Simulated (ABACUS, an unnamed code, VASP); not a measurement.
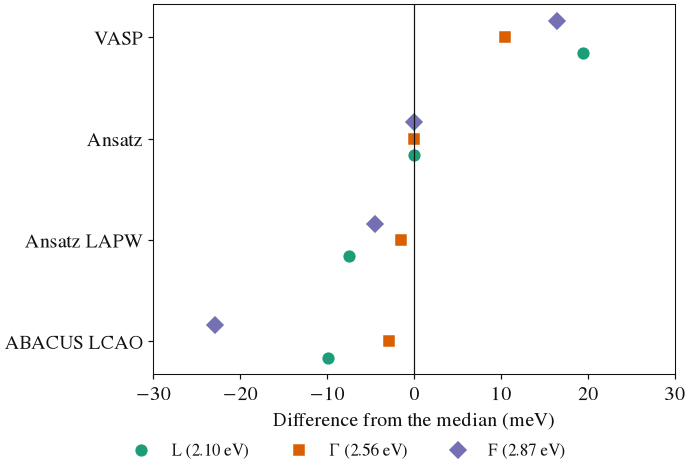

Lowest conduction level at each named k point, counted from the valence-band top at L, for ScCuO2, space group R-3m, 4 atoms in the primitive cell; a = 3.216 Å, c = 17.089 Å (hexagonal axes). Four runs by three programs used PBE (no spin polarisation, no spin-orbit coupling) on the same cell and 10×10×10 k mesh. The plot shows each result less the median of the plane-wave and all-electron runs, which the legend gives. In reduced coordinates of the cell that was run, L is (0.5, 0, 0) and F is (0.5, 0.5, 0).

Q: What spread should one expect between these programs?

A: The plane-wave and all-electron programs (unnamed code, VASP and unnamed-code LAPW) agree within 28 meV at these points; their potentials differ as well, also in the shells treated as valence. ABACUS LCAO departs by up to −23 meV (at F).

```csv
program,kind,valence electrons,L (eV),Γ (eV),F (eV)
ABACUS LCAO,local basis,42,2.094,2.553,2.846
unnamed-code LAPW,all-electron,–,2.096,2.554,2.864
unnamed code,plane waves,42,2.103,2.556,2.869
VASP,plane waves,34,2.123,2.566,2.885
```

Settings. PseudoDojo NC SR 0.4.1 PBE standard, DZP LCAO (the cutoffs set its grid) basis, Fermi-Dirac smearing of 0.05 eV (ABACUS). all-electron LAPW, Fermi-Dirac smearing of 0.05 eV (unnamed code). Unnamed-code PAW, 420 eV cutoff, Fermi-Dirac smearing of 0.05 eV (unnamed code). VASP PAW PBE potentials, release 64 (Cu, Sc_sv, O), 520 eV cutoff, Fermi-Dirac smearing of 0.05 eV (VASP).

LDA, GGA and most meta-GGA functionals understate gaps. ABACUS LCAO: the atomic orbitals were generated for these runs and aren't a published set. ABACUS LCAO: the basis of atomic orbitals isn't converged, which shifts gaps and empty levels.

Wall times with 4 atoms in the input: PBE single point in the unnamed code (2 runs), 3.2 to 67 s each on 2 threads. They ran on Intel Xeon processors. The times give a sense of scale. The hosts were shared, and the unnamed code was a development build.
